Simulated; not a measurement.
Crystal: WO3, coordinates from a relaxation with DFT PBEsol, scalar-relativistic, plane waves, PAW.

```cif
data_structure
_symmetry_space_group_name_H-M 'P4/nmm:1'
_symmetry_Int_Tables_number 129
_cell_length_a 5.3147
_cell_length_b 5.3147
_cell_length_c 3.9329
_cell_angle_alpha 90.000
_cell_angle_beta 90.000
_cell_angle_gamma 90.000
_cell_volume 111.09
loop_
_atom_site_label
_atom_site_type_symbol
_atom_site_symmetry_multiplicity
_atom_site_Wyckoff_symbol
_atom_site_fract_x
_atom_site_fract_y
_atom_site_fract_z
_atom_site_occupancy
W1 W 2 c 0.50000 0.00000 0.93558 1
O1 O 4 d 0.25000 0.75000 0.00000 1
O2 O 2 c 0.50000 0.00000 0.48942 1
```

Question: What does its first Brillouin zone look like, and which path through it is standard?

Answer: It has a primitive tetragonal lattice (tP; extended symbol tP1). The zone is a parallelepiped in its combinatorial type: 6 faces (6 with 4 edges), 12 edges, 8 vertices. Path: Γ–X–M–Γ–Z–R–A–Z | X–R | M–A.

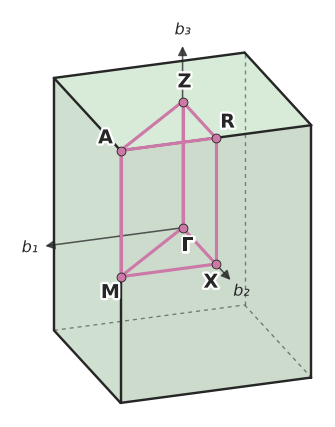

Labels and path follow the convention of Hinuma et al. (2017), as computed by seekpath; the arrows show the directions of the reciprocal primitive vectors b₁, b₂, b₃, in which coordinates are given; lengths include the factor 2π.

| point | k₁ | k₂ | k₃ | length of k (1/Å) |
| --- | --- | --- | --- | --- |
| Γ | 0 | 0 | 0 | 0.000 |
| Z | 0 | 0 | 1/2 | 0.799 |
| M | 1/2 | 1/2 | 0 | 0.836 |
| A | 1/2 | 1/2 | 1/2 | 1.156 |
| R | 0 | 1/2 | 1/2 | 0.994 |
| X | 0 | 1/2 | 0 | 0.591 |

Run time: a run of the PBEsol cell relaxation behind this (8 atoms in its input) took 76 s on 2 threads of Arm Neoverse V1, with a peak memory of 0.57 GiB. Launch command: `dft run input.yaml --threads 2 --pin off --max-ram 5120MiB --backend cpu --events-out ev --progress --plain --runs-dir out`. The host was shared, so the time is rough. The program was a development build.
